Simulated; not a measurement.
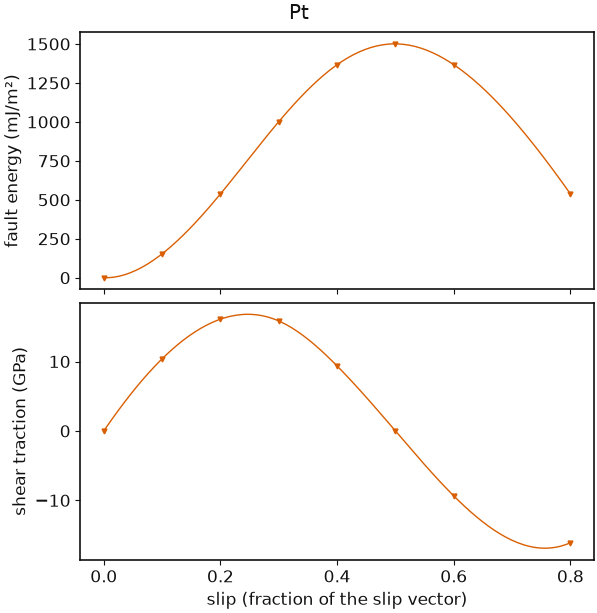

Calculation: rigid slide of a crystal across a plane by tilting cell vector c, one fault a cell, unrelaxed, by plane-wave density functional theory with PAW datasets, free energies less that of the undisturbed cell; scalar-relativistic. Level: PBE, no spin polarisation.

| setting | value |
| --- | --- |
| wave cutoff | 420 eV |
| k mesh | 21×21×5 |
| occupations | Gaussian |
| smearing width | 0.15 eV |
| k shift | (0, 0, 0) (mesh steps) |
| start | relaxed |
| height of the cut | 0 (fraction of cell vector c) |
| slip vector | (1, 0) (multiples of cell vectors a and b) |

Starting cell:
```
CELL_PARAMETERS angstrom
-1.98506 -1.98506 0.00000
1.98506 -1.98506 0.00000
0.00000 0.00000 11.91033
ATOMIC_POSITIONS crystal
Pt 0.00000 0.00000 0.91665
Pt 0.50000 0.50000 0.08332
Pt 0.00000 0.00000 0.24998
Pt 0.50000 0.50000 0.41665
Pt 0.00000 0.00000 0.58332
Pt 0.50000 0.50000 0.74998
```

Caption: Fault energy and shear traction against slip for Pt, space group Fm-3m (No. 225).

The points at slip 0.6 and 0.8 follow from computed ones by symmetry.

The highest fault energy among the points, a lower bound to the barrier to rigid slip along this vector, is 1500 mJ/m² at slip 0.5; no local minimum, hence no metastable fault, shows among the points. The shear traction goes from 0.00 GPa at slip 0.0 to −16.10 GPa at 0.8, not monotonically, with a high of 16.10 GPa at 0.2.

Time and hardware: 6 of the runs behind this (PBE single point; inputs of 6 atoms) needed 32 to 70 s of wall time each (median 68 s), on 2 threads of Arm Neoverse V2. Launch command: `dft run input.yaml --threads 2 --pin off --max-ram 5120MiB --backend cpu --events-out ev --progress --plain --runs-dir out`. The hosts were shared, and the program was a development build.
